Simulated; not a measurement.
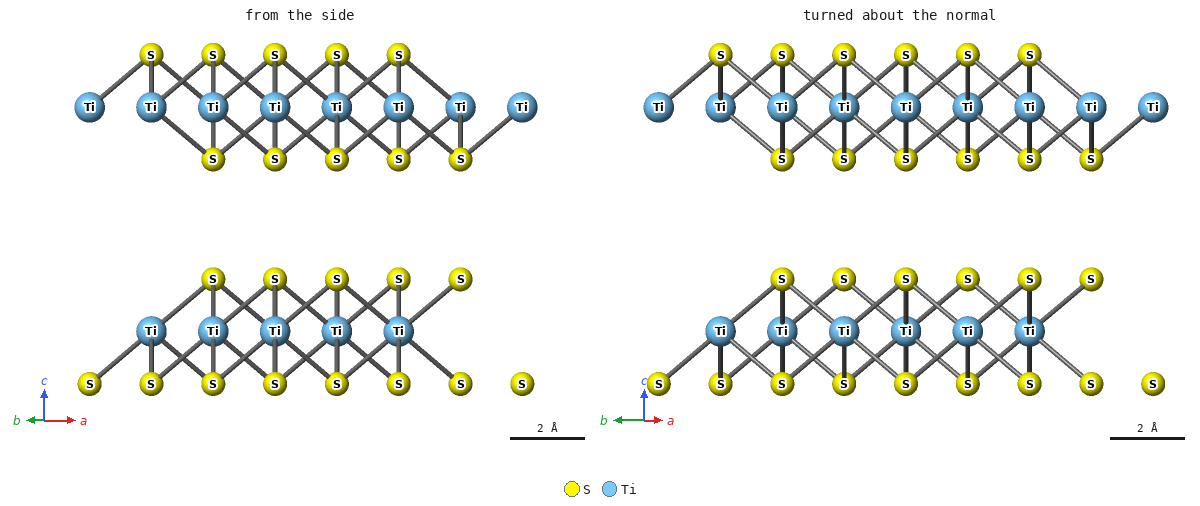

A ball-and-stick picture of a periodic slab, seen from the side and turned about the normal. The surface normal points up in side views; the vacuum is left out. 2×3 cells are drawn in the plane, with atoms at the edges repeated.

The cell holds 2 Ti, 4 S.

What is exposed at the top and at the bottom?

Answer. The top face ends in S, the bottom face in S. The two faces are alike.

How far does the slab extend along the normal?

Answer. About 9 Å from the lowest to the highest atom.

Name the atomic layers in order from the top face down.

Answer. Six planes: S / Ti / S / S / Ti / S.

Its origin is a structure listed in the Materials Project, from which a slab or single sheet was cut. The atoms were relaxed in a fixed cell with DFT PBE+D3(BJ), scalar-relativistic, plane waves, PAW.

Cost: the PBE+D3(BJ) relaxation behind this (6 atoms in its input) needed 85 s of wall time on 2 threads (processor not recorded). The program was a development build.
